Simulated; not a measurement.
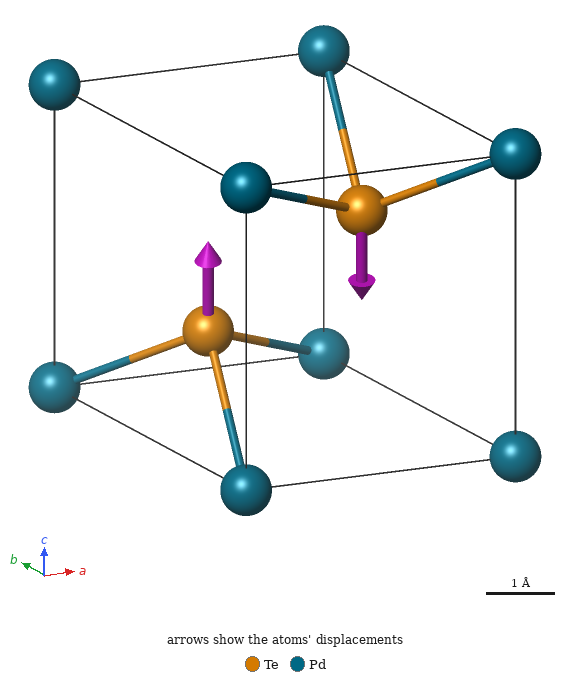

One vibrational mode of a crystal of Te2Pd at the zone centre. The purple arrows give the relative displacements of the atoms. A ball-and-stick model of the cell of the calculation, seen from a free direction.

These are results of DFT PBE, scalar-relativistic, plane waves, PAW, not measurements. Settings: plane-wave cutoff 420 eV; k-point mesh 12 × 12 × 10; occupations fermi dirac; smearing width 0.15 eV; no spin polarisation.

The frequencies depend somewhat on the k-mesh and the smearing.

Give the symmetry, activity and frequency of this mode.

Answer. This is the A₁g mode at 15.1 meV, optical level 2 of 4, counted from below, Raman-active by symmetry. The Pd atoms stay at rest; all motion is along c; atoms of one kind move against one another, with no net shift of their sublattice.

Limits of the set-up: without a dispersion correction the spacing of layers or molecules that only dispersion holds together is unreliable.

Cost: the PBE phonon run behind this needed 23 min on one thread of AMD EPYC 7R43 (Zen 3), with a peak memory of 1.8 GiB. Command: `dft run input.yaml --threads 1 --pin off --max-ram 2560MiB --backend cpu --events-out ev --progress --plain --runs-dir out`. The host was shared, and the program was a development build.
